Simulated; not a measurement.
System: InAs.

Input file:

```
crystal:
  lattice:
    - [0.0, -2.8264640422, -2.8264640422]
    - [0.0, 2.8264640422, -2.8264640422]
    - [5.6529280843, 0.0, 0.0]
  atoms:
    - { symbol: In, position: [0.446930158, 0.553069842, 0.0] }
    - { symbol: In, position: [0.053069842, -0.053069842, 0.5] }
    - { symbol: As, position: [0.54612885, 0.45387115, 0.5] }
    - { symbol: As, position: [-0.04612885, 1.04612885, 0.0] }
basis:
  ecutwfc: 420
kpoints:
  mp_grid: { grid: [16, 16, 12] }
hamiltonian:
  xc: pbesol
scf:
  occupations: { method: gaussian, width: 0.15 }
output:
  forces: true
  stress: true
  eigenvalues: true
  write_density: true
  write_potential: true
  elf: true
  volumetric_format: npy
```

Launched as:

```sh
dft run input.yaml --threads 2 --pin off --max-ram 5120MiB --backend cpu --events-out ev --progress --plain --runs-dir out
```

Below, planes, directions and counts refer to the conventional cell (a = 5.65 Å, b = 5.65 Å, c = 5.65 Å, α = 90.00°, β = 90.00°, γ = 90.00°).

Space group Cmcm; a cell that goes back to a database of computed crystals (as listed there, or changed since), not necessarily the ambient phase.

All numbers below come from DFT PBEsol, scalar-relativistic, plane waves, PAW.

### What can the converged valence pseudo-density and electron localisation function tell about the bonding?

In–As (2.79 Å): ρ is about 0.3 e/Å³ halfway; the ELF is about 0.45 at the midpoint.
In–As (2.88 Å): the density is about 0.26 e/Å³ at the midpoint; the ELF is about 0.45 at the midpoint and 0.20 at its lowest between the atoms.

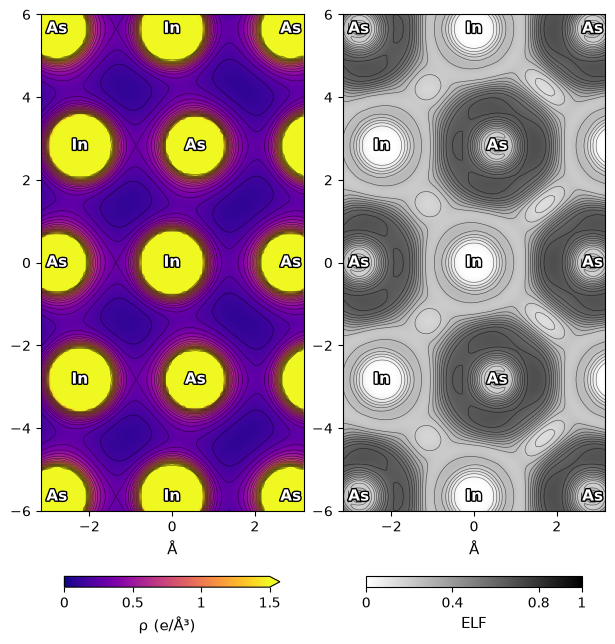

Computed valence pseudo-density and electron localisation function on the (100) plane of the conventional cell, in this order. 

Core electrons are frozen (PAW), and the valence fields are smoothed inside the atomic spheres.

Run time: the PBEsol single point behind this (4 atoms in its input) took 3 min of wall time on 2 threads of Intel Xeon at 2.5 GHz (Skylake/Cascade Lake), with a peak memory of 1.2 GiB. The host was shared, and the program was a development build.
